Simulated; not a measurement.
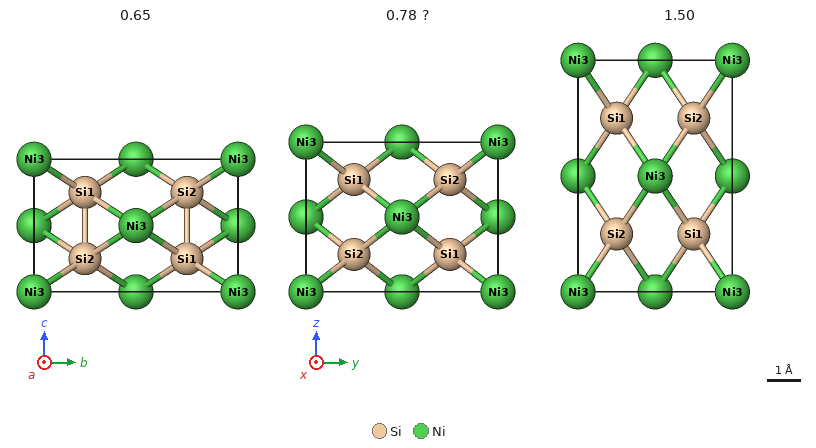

Energy scan for solid Si2Ni (Fm-3m), in which the ratio of the cell's length along z to its lengths across, counted as 1 for the reference, is changed at fixed volume (a tetragonal or Bain path), with the atoms kept at their fractional coordinates. x, y and z are the Cartesian axes of the input. A ball-and-stick model of the conventional cell (4 times the calculation's cell), seen along the a axis. Lengths and directions refer to the drawn axes.

Theory: DFT PBE, scalar-relativistic, plane waves, PAW. Set-up: plane-wave cutoff 420 eV; k-point mesh 16 × 16 × 16; occupations gaussian; smearing width 0.15 eV; no spin polarisation. Energies (free energies at the smearing named) are counted from the relaxed crystal.

```json
{"axial ratio over its reference value": "0.650", "E − E(ref) (meV/atom)": "793"}
{"axial ratio over its reference value": "0.707", "E − E(ref) (meV/atom)": "416"}
{"axial ratio over its reference value": "0.780", "E − E(ref) (meV/atom)": "?"}
{"axial ratio over its reference value": "0.850", "E − E(ref) (meV/atom)": "49"}
{"axial ratio over its reference value": "0.920", "E − E(ref) (meV/atom)": "11"}
{"axial ratio over its reference value": "0.960", "E − E(ref) (meV/atom)": "2"}
{"axial ratio over its reference value": "1.000", "E − E(ref) (meV/atom)": "0"}
{"axial ratio over its reference value": "1.050", "E − E(ref) (meV/atom)": "3"}
{"axial ratio over its reference value": "1.100", "E − E(ref) (meV/atom)": "14"}
{"axial ratio over its reference value": "1.200", "E − E(ref) (meV/atom)": "59"}
{"axial ratio over its reference value": "1.300", "E − E(ref) (meV/atom)": "129"}
{"axial ratio over its reference value": "1.414", "E − E(ref) (meV/atom)": "236"}
{"axial ratio over its reference value": "1.500", "E − E(ref) (meV/atom)": "331"}
```

Question: Estimate the missing energy from the other rows, and compare with the calculation.

Answer: A straight line between the two neighbours gives 229 meV/atom. A cubic through the four nearest rows (0.650, 0.707, 0.850, 0.920) gives, with Lagrange weights, (−0.2324)(793) + (0.7338)(416) + (0.6636)(49) + (−0.1650)(11) = 152 meV/atom. The calculation gives 157 meV/atom, so the cubic is 5 meV/atom too low and the straight line 72 meV/atom too high, as the curve bends upwards here.

The whole profile:

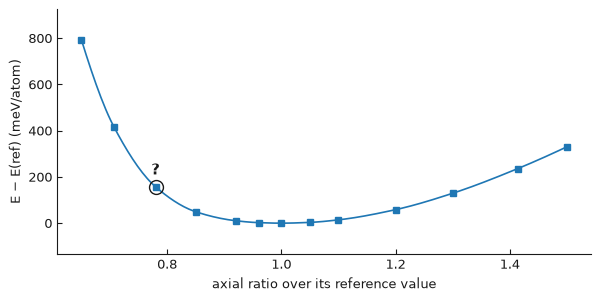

Timing: 12 of the runs behind this (PBE single point; inputs of 3 atoms) needed 3.7 to 12 s of wall time each (median 8.3 s), on one thread of Intel Xeon Platinum 8488C (Sapphire Rapids). Launch command: `dft run input.yaml --threads 1 --pin off --max-ram 2560MiB --backend cpu --events-out ev --progress --plain --runs-dir out`. The hosts were shared, so the times are rough. The program was a development build.
